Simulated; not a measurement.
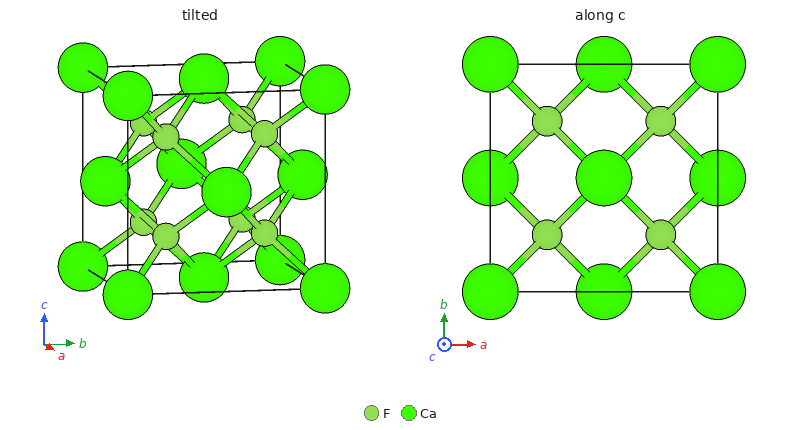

View slightly off an axis and along the c axis, drawn as a ball-and-stick model. One drawn cell (a repeat of the simulation cell) is outlined, and atoms on its boundary appear in each equivalent place.

CaF2, a = 5.439 Å, b = 5.439 Å, c = 5.403 Å, α = 90.00°, β = 90.00°, γ = 90.00°. Strictly the space group is I4/mmm (No. 139, within 0.01 Å). It is a distorted form of a face-centred cubic structure, space group Fm-3m (No. 225) within 0.25 Å: fluorite (CaF₂ type). Origin of the cell: a structure as deposited in the Crystallography Open Database. The cell was then strained or its atoms displaced on purpose. It went into a calculation with the program.

This one geometry was computed with an electronic-structure code (DFT, plane waves, PAW) at three levels of theory: r2SCAN, PBE and HSE06. It was relaxed with r2SCAN and then strained.

### Which level gives the highest pressure at this volume, and what does that say about its equilibrium volume?

Highest: PBE (3.9 GPa), which points to the largest equilibrium volume. Lowest, with the smallest volume: r2SCAN (0.6 GPa). Levels within 0.5 GPa of each other can't be told apart.

### How does the band gap change with the level of theory?

PBE: a gap of 7.39 eV, indirect; r2SCAN: a gap of 8.04 eV, indirect; HSE06: a gap of 9.47 eV, indirect.

### Collect the results in a table.

| level | cutoff (eV) | k-mesh of the run's cell | gap (eV) | pressure (GPa) |
| --- | --- | --- | --- | --- |
| r2SCAN | 500 | 8×8×8 | 8.04 | 0.6 |
| PBE | 420 | 8×8×8 | 7.39 | 3.9 |
| HSE06 | 420 | 6×6×6 | 9.47 | 2.0 |

Gaps are taken on the k-mesh or band path of each run.

Wall time of the runs with 3 atoms in the input: PBE single point, 1.3 s; r2SCAN single point, 2.8 s; HSE06 single point, 32 s. They ran on 4 threads of Arm Neoverse N1. Launch command: `dft run input.yaml --threads 4 --pin off --max-ram 3686MiB --backend cpu --events-out ev --progress --plain --runs-dir out`. The times give a sense of scale, and aren't a controlled comparison. The hosts were shared, and the program was a development build.
